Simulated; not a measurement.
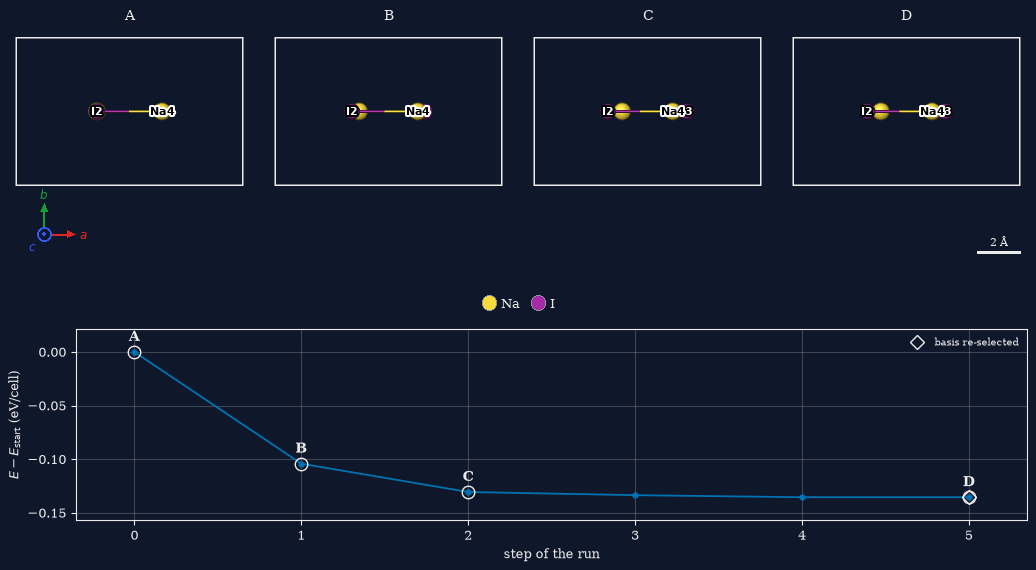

Frames of a relaxation of a wire of composition NaI, marked on the history of the run. Style: ball-and-stick. Shown: the cell of the calculation, with the vacuum cut short, along the c axis.

These are results of an electronic-structure code, DFT PBE, scalar-relativistic, plane waves, PAW; settings changed, not measurements.

Input file:
```yaml
crystal:
  lattice:
    - [12.1, 0.0, 0.0]
    - [0.0, 9.3, 0.0]
    - [0.0, 0.0, 5.8753744014]
  atoms:
    - { symbol: Na, position: [0.3725383653, 0.5, 0.0], spin: 0.5 }
    - { symbol: I, position: [0.3725383653, 0.5, 0.5], spin: 0.5 }
    - { symbol: I, position: [0.6274616347, 0.5, 0.0], spin: 0.5 }
    - { symbol: Na, position: [0.6274616347, 0.5, 0.5], spin: 0.5 }
basis:
  ecutwfc: 420
kpoints:
  mp_grid: { grid: [1, 1, 11] }
hamiltonian:
  xc: pbe
scf:
  occupations: { method: gaussian, width: 0.05 }
  initial_density: { chi_scale: 0.3 }
output:
  forces: true
  eigenvalues: true
  stress: true
magnetization:
  spin_polarized: true
relax:
  adjacent_minimum: "off"
  f_tol: 0.01
  max_steps: 45
  cell: { fix: [a, b, alpha, beta, gamma], stress_tol: 0.03 }
```

Command:
```bash
dft run input.yaml --threads 2 --pin off --max-ram 5120MiB --backend cpu --events-out ev --progress --plain --runs-dir out
```

### What happens along the run?

The largest moves relative to the structure's centre, 0.33 Å, are those of Na1 and Na4. Largest moves by element: Na 0.33 Å, I 0.31 Å. Along the periodic axis the drawn cell goes c 5.875 → 5.856 Å (−0.3 %). Near-neighbour distances that change, for instance: I3–Na4 2.938 → 2.998 Å, I2–Na4 3.085 → 3.065 Å. Among the angles between lasting bonds that change: Na4–I3–Na4 180.0° → 155.3°, I2–Na1–I2 180.0° → 155.3°, Na1–I3–Na4 90.0° → 77.6°. After 4 accepted moves (5 points after the start) the energy has fallen by 0.135 eV per cell of the calculation. Largest force component: 0.26 eV/Å at the start, 0.0054 eV/Å at the end. The SCF was repeated once at an unchanged geometry on a basis and grid sized afresh for the cell, which shifted the energy by less than 0.05 meV per cell of the calculation at most. The program noted that the starting moments weren't kept. Cost: 69 s on 2 threads of Arm Neoverse V1, with other jobs on the host, peak memory 0.89 GiB. Energy changes below include the shifts from bases selected anew. From step 0 to 1: I atoms move most (0.19 Å), energy −0.104 eV per cell of the calculation. From step 1 to 2: Na atoms move most (0.19 Å), energy −26.4 meV per cell of the calculation. From step 2 to 5: I atoms move most (0.02 Å), energy −4.8 meV per cell of the calculation.

```tsv
step	E − E(0), meV/atom	largest force component, eV/Å	note
0	0.00	0.2647	
1	-26.04	0.1238	
2	-32.64	0.0506	
3	-33.37	0.0626	
4	-33.85	0.0054	
5	-33.85	0.0054	same geometry, new basis
```
